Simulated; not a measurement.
## A series of single points on ZnS

System: ZnS (8 atoms in the cell).
Method: DFT r2SCAN, scalar-relativistic, plane waves, PAW, no spin polarisation.

The 6 runs differ only in the geometry, by a shift of atoms along one path in a fixed cell. The shift s is measured from run 4: S6 moves along the Cartesian direction (0.00, 0.00, −1.00), and Zn1, Zn2, Zn3, Zn4, S5, S7 and S8 with it in fixed proportion. The structure derives from an entry of the Crystallography Open Database.

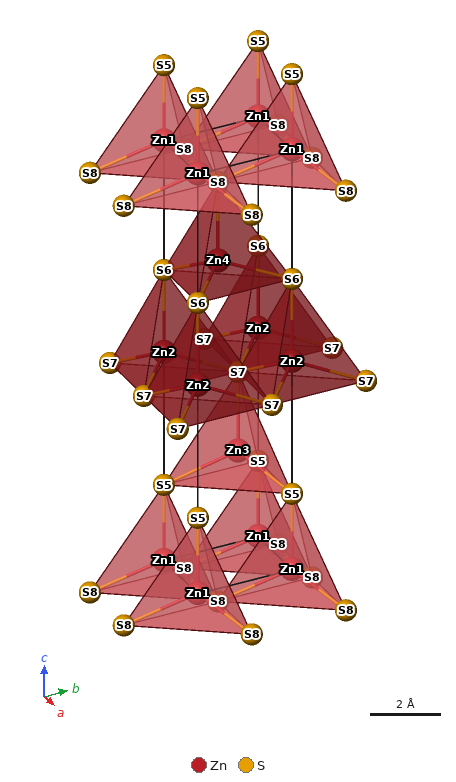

Figure 1. The structure of run 4 (polyhedral view of the cell of the calculation, seen slightly off an axis; polyhedra are completed across the faces of the cell; atoms are numbered from 1 in the order of the input). An atom can appear more than once, as a periodic image.

### Input of run 4
```yaml
crystal:
  lattice:
    - [3.8087369152, 0.0, 0.0]
    - [-1.9043684576, 3.2984629249, 0.0]
    - [0.0, 0.0, 12.4664651431]
  atoms:
    - { symbol: Zn, position: [0.0, 0.0, 0.0020528715] }
    - { symbol: Zn, position: [0.0, 0.0, 0.4981759133] }
    - { symbol: Zn, position: [0.3333333333, 0.6666666667, 0.2510027024] }
    - { symbol: Zn, position: [0.6666666667, 0.3333333333, 0.7491385324] }
    - { symbol: S, position: [0.0, 0.0, 0.1812200036] }
    - { symbol: S, position: [0.0, 0.0, 0.6932522836] }
    - { symbol: S, position: [0.3333333333, 0.6666666667, 0.4384062542] }
    - { symbol: S, position: [0.6666666667, 0.3333333333, 0.936751439] }
basis:
  ecutwfc: 500
kpoints:
  mp_grid: { grid: [6, 6, 2] }
hamiltonian:
  xc: r2scan
scf:
  occupations: { method: gaussian, width: 0.05 }
output:
  forces: true
  stress: true
  eigenvalues: true
```

Command:
```bash
dft run input.yaml --threads 2 --pin off --max-ram 5120MiB --backend cpu --events-out ev --progress --plain --runs-dir out
```

Run 5 differs from it as follows:
```diff
-    - { symbol: Zn, position: [0.0, 0.0, 0.0020528715] }
-    - { symbol: Zn, position: [0.0, 0.0, 0.4981759133] }
-    - { symbol: Zn, position: [0.3333333333, 0.6666666667, 0.2510027024] }
-    - { symbol: Zn, position: [0.6666666667, 0.3333333333, 0.7491385324] }
-    - { symbol: S, position: [0.0, 0.0, 0.1812200036] }
-    - { symbol: S, position: [0.0, 0.0, 0.6932522836] }
-    - { symbol: S, position: [0.3333333333, 0.6666666667, 0.4384062542] }
-    - { symbol: S, position: [0.6666666667, 0.3333333333, 0.936751439] }
+    - { symbol: Zn, position: [0.0, 0.0, 0.0010836319] }
+    - { symbol: Zn, position: [0.0, 0.0, 0.4991451529] }
+    - { symbol: Zn, position: [0.3333333333, 0.6666666667, 0.2505366599] }
+    - { symbol: Zn, position: [0.6666666667, 0.3333333333, 0.7496045749] }
+    - { symbol: S, position: [0.0, 0.0, 0.1842280736] }
+    - { symbol: S, position: [0.0, 0.0, 0.6902442136] }
+    - { symbol: S, position: [0.3333333333, 0.6666666667, 0.4379925504] }
+    - { symbol: S, position: [0.6666666667, 0.3333333333, 0.9371651428] }
```

### Results, with one run withheld

```tsv
run	shift s of S6 (Å)	free energy per atom, from the lowest run given (meV)	pressure (GPa)	gap on the mesh (eV)	force along the path (eV/Å)
1	−0.1500	104.79	1.67	1.85	8.826
2	−0.1125	67.54	1.13	2.06	7.095
3	−0.0375	15.68	0.39	2.44	4.045
4	0.0000	0.00	0.17	2.59	2.654
5	0.0375	?	?	?	?
6	0.2250	38.04	0.71	2.26	−5.514
```

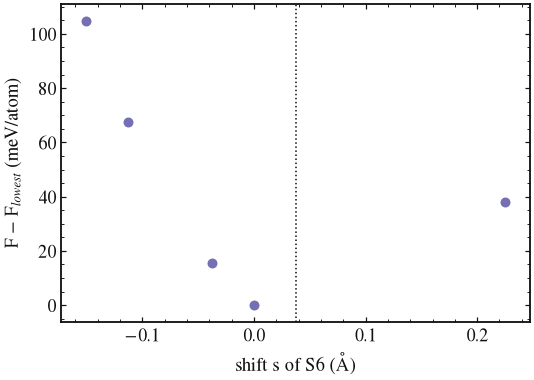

Figure 2. Free energy per atom of the runs given; the dotted line marks run 5.

Fit the runs given and predict run 5.

A cubic polynomial in the coordinate, fitted to the 5 runs given, misses them by at most 0.12 meV per atom. With x = s + 0.0150, it reads F = 5.4499 − 394.65 x + 2411.7 x² − 839.93 x³ (meV per atom). At run 5 it gives −8.74 meV per atom, and the run itself gives −9.29. The slope of the fit gives a force −dF/ds of 1.187 eV/Å along the path (summed over the atoms that move), and the printed forces give 1.315 eV/Å. The fit has its minimum at s = 0.0707 Å. The fit misses that run by 0.55 meV per atom. The gap on the mesh lies between 1.85 eV (run 1) and 2.70 eV (run 5); run 5 has 2.70 eV. These are gaps of this functional on this mesh, which can miss the band edges; they aren't the measured gap.

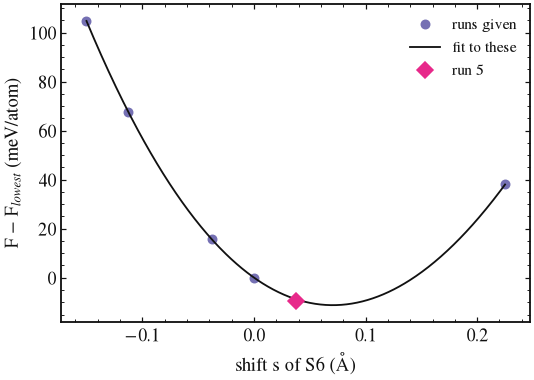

Figure 3. The fit and the withheld run.

### Output, shortened to warnings, some set-up lines, iterations and results (run 5)
```
Basis set: ecut = 500 eV, 3903 PW (Γ), exchange–correlation on 120×120×384 points (64 copies of the dense FFT grid, shifted against one another)
Symmetry: 6 space group operations
k-points: 14 of 72 (time reversal used)
Initial density: superposition of atomic densities (neutral atoms: chi_scale 0, normalization atom), corrected by the library's trained network
[...]
SCF iter   1: F=—  HF=-16933.770617 eV  |F-HF|=—  |Δ(HF+E_count)|=         —  Δρ=1.55e-2  dr2=1.87e-1  dr2_τ=2.67e-2  ethr=1.77e-3  ⟨swp⟩=9.1  Hψ=3047  notcnv=0
SCF iter   2: F=—  HF=-16933.769824 eV  |F-HF|=—  |Δ(HF+E_count)|=   7.93e-4  Δρ=2.39e-3  dr2=5.55e-3  dr2_τ=1.07e-3  ethr=2.60e-4  ⟨swp⟩=2.9  Hψ=1282  notcnv=0  defer=40
SCF iter   3: F=—  HF=-16933.763373 eV  |F-HF|=—  |Δ(HF+E_count)|=   6.45e-3  Δρ=3.27e-3  dr2=7.88e-3  dr2_τ=5.85e-5  ethr=7.71e-6  ⟨swp⟩=2.0  Hψ=1091  notcnv=0  defer=12
SCF iter   4: F=—  HF=-16933.762731 eV  |F-HF|=—  |Δ(HF+E_count)|=   6.42e-4  Δρ=6.92e-4  dr2=4.18e-4  dr2_τ=1.53e-5  ethr=7.71e-6  ⟨swp⟩=2.0  Hψ=1010  notcnv=0  defer=12
SCF iter   5: F=—  HF=-16933.762786 eV  |F-HF|=—  |Δ(HF+E_count)|=   5.51e-5  Δρ=1.68e-4  dr2=3.62e-5  dr2_τ=9.52e-7  ethr=5.80e-7  ⟨swp⟩=2.1  Hψ=1074  notcnv=0  defer=12
SCF iter   6: F=—  HF=-16933.762717 eV  |F-HF|=—  |Δ(HF+E_count)|=   6.89e-5  Δρ=1.26e-4  dr2=1.51e-5  dr2_τ=1.70e-7  ethr=5.03e-8  ⟨swp⟩=2.0  Hψ=1024  notcnv=0  defer=12
SCF iter   7: F=—  HF=-16933.762708 eV  |F-HF|=—  |Δ(HF+E_count)|=   9.27e-6  Δρ=2.45e-5  dr2=8.43e-7  dr2_τ=5.82e-9  ethr=2.10e-8  ⟨swp⟩=2.0  Hψ=1024  notcnv=0  defer=12
SCF iter   8: F=—  HF=-16933.762709 eV  |F-HF|=—  |Δ(HF+E_count)|=   8.73e-7  Δρ=9.36e-6  dr2=1.18e-7  dr2_τ=1.83e-9  ethr=1.17e-9  ⟨swp⟩=2.0  Hψ=1062  notcnv=0  defer=12
SCF iter   9: F=-16933.762709 eV  HF=-16933.762709 eV  |F-HF|=1.96e-9  |Δ(HF+E_count)|=   2.27e-8  Δρ=2.67e-6  dr2=1.03e-8  dr2_τ=1.95e-10  ethr=1.39e-10  ⟨swp⟩=6.9  Hψ=2304  …
SCF 1 converged in 9 iterations: F = -16933.762709 eV  dr2 = 1.03e-8
SCF converged after 9 iterations
Free energy (F): -16933.762709 eV
Harris-Foulkes:  -16933.762709 eV  (|F-HF|=1.96e-9)
Internal energy: -16933.762709 eV  (E = F + TS)
E sigma→0 (E₀):  -16933.762709 eV
Fermi energy:    6.998544 eV
--- Per-component energies (eV) ---
  E_band       = -4.919312
  E_kinetic    = 950.335993
  E_local      = -8173.307465  (includes V_loc(G=0)·N_el)
  E_nonlocal   = 2586.484154
  E_hartree    = 3429.665230
  E_xc         = -863.200498
  E_vxc        = -592.968101  (∫ρ·V_xc dr)
  E_paw        = -9839.705365  (= ΣΔE_a)
  E_vpaw       = -1664.130192  (= ΣTr[D̂ρ^β])
  E_aug_tail   = -0.000254  (compensation charges beyond the density's cutoff)
  E_vtau       = 29.331961  (kinetic-family band-sum trace: ∫τ·v_τ [+ j·A + Jᵃ·Aᵃ] dr)
  E_ewald      = -5022.864962
  E_core_change = -1.169542  (= ΣΔE_core)
  E_smearing   = -0.000000  (= −TS)
  E_closure    = -0.000000  (closes the sum)
  Σ components = -16933.762709   (vs F -16933.762709, Δ=0.00e0)
--- Forces (eV/Å), atoms counted from 1 ---
  atom   1  Zn     0.00000000     0.00000000    -0.36794127
  atom   2  Zn     0.00000000    -0.00000000     0.30882905
  atom   3  Zn     0.00000000     0.00000000    -0.16601559
  atom   4  Zn     0.00000000    -0.00000000     0.15691534
  atom   5  S      0.00000000    -0.00000000     0.54694562
  atom   6  S      0.00000000     0.00000000    -0.48051697
  atom   7  S      0.00000000     0.00000000    -0.06949112
  atom   8  S      0.00000000    -0.00000000     0.07125370
  max |Σ_I F_I| component: 2.12e-5 eV/Å
--- Stress (GPa, compression-positive) ---
        0.009706       0.000000       0.000000
        0.000000       0.009706      -0.000000
        0.000000      -0.000000       0.101868
  P = ⅓ Tr σ = 0.0404 GPa (0.404 kbar)
```

Timing: 6 timed runs behind this (r2SCAN single point; inputs of 8 atoms) needed 5.5 to 6.3 s of wall time each (median 5.7 s), on 2 threads of Intel Xeon 6975P-C (Granite Rapids). The hosts were shared, and the program was a development build.
